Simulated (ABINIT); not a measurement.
## Sb: optical-spectrum calculation (part 1 of 2)

System: Sb (P6₃/mmc, 2 atoms in the cell).
Method: Kohn-Sham DFT of a periodic cell, LDA, PseudoDojo NC SR LDA v0.4.1 standard, no spin polarisation (ABINIT 10.8.3).

The structure derives from a Materials Project entry.

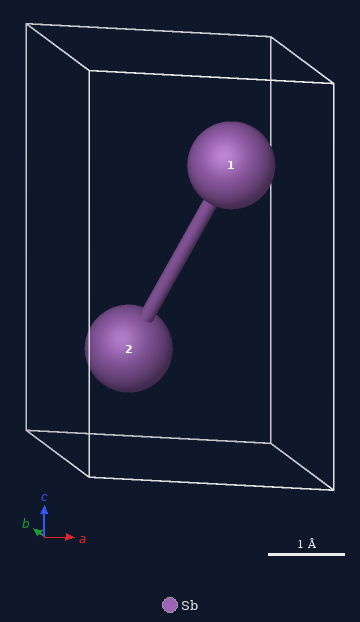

**Figure 1.** The structure (ball-and-stick view of the cell of the calculation, seen slightly off an axis; atoms are numbered from 1 in the order of the input). An atom can appear more than once, as a periodic image. Near neighbours in the periodic cell (some may lie outside the picture): Sb has 12 Sb at 3.35 Å.

**Results in brief**

| quantity | value |
| --- | --- |
| outcome | converged |
| space group (tolerance 0.01 Å) | P6₃/mmc (194) |
| electrons treated | 30 |
| free energy | −4937.7354 eV |
| Fermi energy | 7.994 eV |
| pressure | −2.29 GPa |
| largest force (length of the vector) | under 0.001 eV/Å |
| hardware | 1 thread of Arm Neoverse V2, 24 GiB of memory available, shared host |

**Remarks**

Points of doubt noted for this run: no intraband term.

**Input**
```
# Datasets
ndtset 3

# Pseudopotentials
pp_dirpath "./"
pseudos "Sb.upf"

# Structure
acell 3*1.0 Angstrom
rprim
     3.3545324186     0.0000000000     0.0000000000
    -1.6772662093     2.9051102923     0.0000000000
     0.0000000000     0.0000000000     5.4701606500
ntypat 1
znucl 51
natom 2
typat 1 1
xred
            2/3            1/3            3/4
            1/3            2/3            1/4

# Plane-wave basis
ecut 1088.455450 eV

# k points
ngkpt 10 10 6
nshiftk 1
shiftk 0.0 0.0 0.5
istwfk *1

# Exchange and correlation
ixc 7

# Bands and occupations
occopt 3
tsmear 0.05 eV

# SCF cycle
nstep 80

# Output
iomode 3
prteig 0
prtebands 0

# Dataset 1: ground state
nband1 19
tolvrs1 1.0e-12
prtden1 1
prtwf1 0
kptopt1 1

# Dataset 2: empty bands at fixed density
iscf2 -3
getden2 1
nband2 27
nbdbuf2 4
tolwfr2 1.0e-12
nstep2 120
prtden2 0
kptopt2 1

# Dataset 3: wave functions and velocity matrix elements in the full zone
optdriver3 8
wfk_task3 "wfk_optics_fullbz"
getwfk3 2
nband3 23
kptopt3 1
prtevk3 1
inclvkb3 2
```

**File optic.abi**
```
&FILES
 ddkfile_1 = 'runo_DS3_1_EVK.nc',
 ddkfile_2 = 'runo_DS3_2_EVK.nc',
 ddkfile_3 = 'runo_DS3_3_EVK.nc',
 wfkfile = 'runo_DS3_WFK.nc'
/
&PARAMETERS
 broadening = 0.005512,
 domega = 0.002,
 maxomega = 0.8,
 scissor = 0.000000,
 tolerance = 0.002
/
&COMPUTATIONS
 num_lin_comp = 2,
 lin_comp = 11,33,
 num_nonlin_comp = 0
/
```

Launched with:
```bash
abinit run.abi > log 2>&1
optic optic.abi > optic.log 2>&1
```

**The program's output**
```
.Version 10.8.3 of ABINIT
 DATASET    1 : space group P6_3/m m c (#194); Bravais hP (primitive hexag.)
================================================================================
 Values of the parameters that define the memory need for DATASET  1.
     intxc =       0    ionmov =       0      iscf =       7    lmnmax =       6
     lnmax =       6     mgfft =      60  mpssoang =       3    mqgrid =    3001
     natom =       2  nloc_mem =       1    nspden =       1   nspinor =       1
    nsppol =       1      nsym =      24    n1xccc =    2501    ntypat =       1
    occopt =       3   xclevel =       1
       mpw =        4378          nfft =       96000          nkpt =          42
================================================================================
================================================================================

 DATASET    2 : space group P6_3/m m c (#194); Bravais hP (primitive hexag.)
================================================================================
 Values of the parameters that define the memory need for DATASET  2.
     intxc =       0    ionmov =       0      iscf =      -3    lmnmax =       6
     lnmax =       6     mgfft =      60  mpssoang =       3    mqgrid =    3001
     natom =       2  nloc_mem =       1    nspden =       1   nspinor =       1
    nsppol =       1      nsym =      24    n1xccc =    2501    ntypat =       1
    occopt =       3   xclevel =       1
       mpw =        4378          nfft =       96000          nkpt =          42
================================================================================
================================================================================

 DATASET    3 : space group P6_3/m m c (#194); Bravais hP (primitive hexag.)
================================================================================
 Values of the parameters that define the memory need for DATASET  3.
     intxc =       0    ionmov =       0      iscf =       7    lmnmax =       6
     lnmax =       6     mgfft =      60  mpssoang =       3    mqgrid =    3001
     natom =       2  nloc_mem =       1    nspden =       1   nspinor =       1
    nsppol =       1      nsym =      24    n1xccc =    2501    ntypat =       1
    occopt =       3   xclevel =       1
       mpw =        4378          nfft =       96000          nkpt =          42
================================================================================
================================================================================

--------------------------------------------------------------------------------
------------- Echo of variables that govern the present computation ------------
--------------------------------------------------------------------------------
 -outvars: echo values of preprocessed input variables --------
            acell      1.8897261259E+00  1.8897261259E+00  1.8897261259E+00 Bohr
              amu      1.21753000E+02
             ecut      4.00000000E+01 Hartree
           getden1          0
           getden2          1
           getden3          0
           getwfk1          0
           getwfk2          0
           getwfk3          2
             iscf1          7
             iscf2         -3
             iscf3          7
              ixc           7
           jdtset        1    2    3
         kptrlatt       10    0    0      0   10    0      0    0    6
          kptrlen      6.20226330E+01
            natom           2
            nband1         19
            nband2         27
            nband3         23
           nbdbuf1          0
           nbdbuf2          4
           nbdbuf3          0
           ndtset           3
            ngfft          40      40      60
             nkpt          42
            nstep1         80
            nstep2        120
            nstep3         80
             nsym          24
           ntypat           1
           occopt           3
        optdriver1          0
        optdriver2          0
        optdriver3          8
           prtden1          1
           prtden2          0
           prtden3          1
        prtebands           0
           prteig           0
           prtevk1          0
           prtevk2          0
           prtevk3          1
            prtwf1          0
            prtwf2          1
            prtwf3          1
            rprim      3.3545324186E+00  0.0000000000E+00  0.0000000000E+00
                      -1.6772662093E+00  2.9051102923E+00  0.0000000000E+00
                       0.0000000000E+00  0.0000000000E+00  5.4701606500E+00
           shiftk      0.00000000E+00  0.00000000E+00  5.00000000E-01
          spgroup         194
           tolvrs1     1.00000000E-12
           tolvrs2     0.00000000E+00
           tolvrs3     0.00000000E+00
           tolwfr1     0.00000000E+00
           tolwfr2     1.00000000E-12
           tolwfr3     0.00000000E+00
           tsmear      1.83746611E-03 Hartree
            typat      1  1
         wfk_task1          0
         wfk_task2          0
         wfk_task3          7
           xangst      1.6772662093E+00  9.6837009743E-01  4.1026204875E+00
                      -3.2525288601E-17  1.9367401949E+00  1.3675401625E+00
            xcart      3.1695737758E+00  1.8299542727E+00  7.7528291199E+00
                      -6.1463887623E-17  3.6599085453E+00  2.5842763733E+00
             xred      6.6666666667E-01  3.3333333333E-01  7.5000000000E-01
                       3.3333333333E-01  6.6666666667E-01  2.5000000000E-01
            znucl       51.00000

================================================================================

 chkinp: Checking input parameters for consistency, jdtset=   1.

 chkinp: Checking input parameters for consistency, jdtset=   2.

 chkinp: Checking input parameters for consistency, jdtset=   3.

================================================================================
== DATASET  1 ==================================================================

--- !DatasetInfo
iteration_state: {dtset: 1, }
dimensions: {natom: 2, nkpt: 42, mband: 19, nsppol: 1, nspinor: 1, nspden: 1, mpw: 4378, }
cutoff_energies: {ecut:  40.0, pawecutdg:  -1.0, }
electrons: {nelect:   3.00000000E+01, charge:   0.00000000E+00, occopt:   3.00000000E+00, tsmear:   1.83746611E-03, }
meta: {optdriver: 0, ionmov: 0, optcell: 0, iscf: 7, paral_kgb: 0, }
...

 Exchange-correlation functional for the present dataset will be:
  LDA: Perdew-Wang 92 LSD fit to Ceperley-Alder data - ixc=7
  J.P.Perdew and Y.Wang, PRB 45, 13244 (1992)

 Real(R)+Recip(G) space primitive vectors, cartesian coordinates (Bohr,Bohr^-1):
 R(1)=  6.3391476  0.0000000  0.0000000  G(1)=  0.1577499  0.0910770  0.0000000
 R(2)= -3.1695738  5.4898628  0.0000000  G(2)=  0.0000000  0.1821539  0.0000000
 R(3)=  0.0000000  0.0000000 10.3371055  G(3)=  0.0000000  0.0000000  0.0967389
 Unit cell volume ucvol=  3.5974213E+02 bohr^3
 Angles (23,13,12)=  9.00000000E+01  9.00000000E+01  1.20000000E+02 degrees

 getcut: wavevector=  0.0000  0.0000  0.0000  ngfft=  40  40  60
         ecut(hartree)=     40.000   => boxcut(ratio)=   2.03872

--- Pseudopotential description ------------------------------------------------
- pspini: atom type   1  psp file is ./Sb.upf
  51.00000  15.00000  180309                  znucl, zion, pspdat
12 -1012 2 -1 1416                            pspcod,pspxc,lmax,lloc,mmax
     nproj     2     2     2

   1.59362526E+03                                ecore*ucvol(ha*bohr**3)
--------------------------------------------------------------------------------

================================================================================

--- !BeginCycle
iteration_state: {dtset: 1, }
solver: {iscf: 7, nstep: 80, nline: 4, wfoptalg: 0, }
tolerances: {tolvrs: 1.00E-12, }
...

     iter   Etot(hartree)      deltaE(h)  residm     vres2
 ETOT  1  -181.21531946207    -1.812E+02 6.115E-01 9.423E-01
 ETOT  2  -181.45766060835    -2.423E-01 2.118E-02 4.188E+00
 ETOT  3  -181.45808281280    -4.222E-04 1.615E-03 1.964E+00
 ETOT  4  -181.45842229505    -3.395E-04 1.407E-03 3.657E-02
 ETOT  5  -181.45842953060    -7.236E-06 1.558E-03 5.070E-04
 ETOT  6  -181.45842962730    -9.671E-08 8.426E-04 3.520E-07
 ETOT  7  -181.45842962746    -1.567E-10 8.352E-04 6.857E-07
 ETOT  8  -181.45842962757    -1.164E-10 2.570E-04 2.144E-09
 ETOT  9  -181.45842962757     3.268E-12 2.116E-04 1.229E-10
 ETOT 10  -181.45842962757    -3.325E-12 6.420E-05 2.959E-13

 At SCF step   10       vres2   =  2.96E-13 < tolvrs=  1.00E-12 =>converged.

 Cartesian components of stress tensor (hartree/bohr^3)
  sigma(1 1)=  6.38584421E-05  sigma(3 2)=  0.00000000E+00
  sigma(2 2)=  6.38584423E-05  sigma(3 1)=  0.00000000E+00
  sigma(3 3)=  1.05618436E-04  sigma(2 1)=  0.00000000E+00
```
